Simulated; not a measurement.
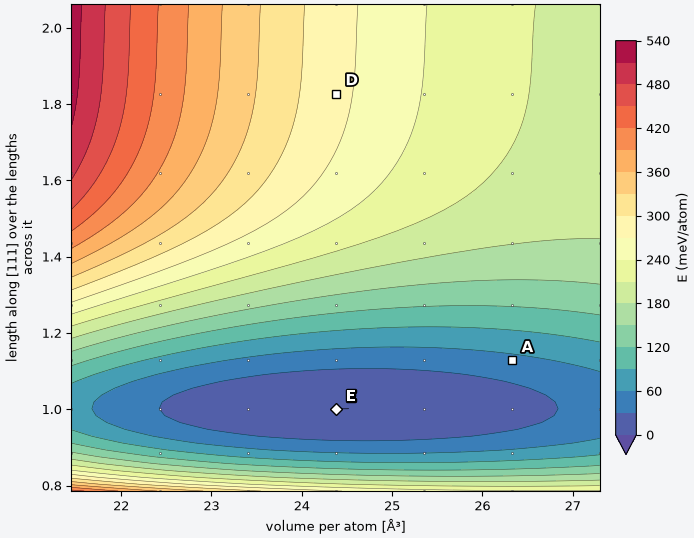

CaHg (Pm-3m, No. 221; 2 atoms in the cell). The energy is mapped over volume and the cell's shape. First axis: volume per atom. Second axis: length along [111] over the lengths across it, relative to the cubic cell. Nothing is relaxed (symmetry fixes all fractional coordinates). Grid: 7 × 9 points. Points are written as (first, second). Energies: meV/atom, counted from the lowest grid point. Computed with DFT LDA, scalar-relativistic, plane waves, PAW. Settings: cutoff 420 eV, k-mesh 14×14×14, gaussian smearing 0.15 eV, no spin polarisation.

Drawn: filled contours, dots at the grid points, lettered points. Between grid points the surface is interpolated.

Q: Is A the lowest point of the computed grid?

A: No. A lies 52 meV/atom above the lowest grid point, which is at (24.38 Å³, 1.000).

Q: What kind of point is each of A, D, E: minimum, saddle, maximum or slope?

A: A: on a slope; D: on a slope; E: minimum. (In these two coordinates alone; a stationary point may lie a little off the grid point.)

Q: Which space group has the cell at each letter?

A: A: R-3m; D: R-3m; E: Pm-3m.

The run behind this (2 atoms in its input) took 22 min of wall time on one thread of Arm Neoverse N1. The command was `dft run input.yaml --threads 1 --pin off --max-ram 2048MiB --backend cpu --events-out ev --progress --plain --runs-dir out`. The host was shared with other jobs. The program was a development build.
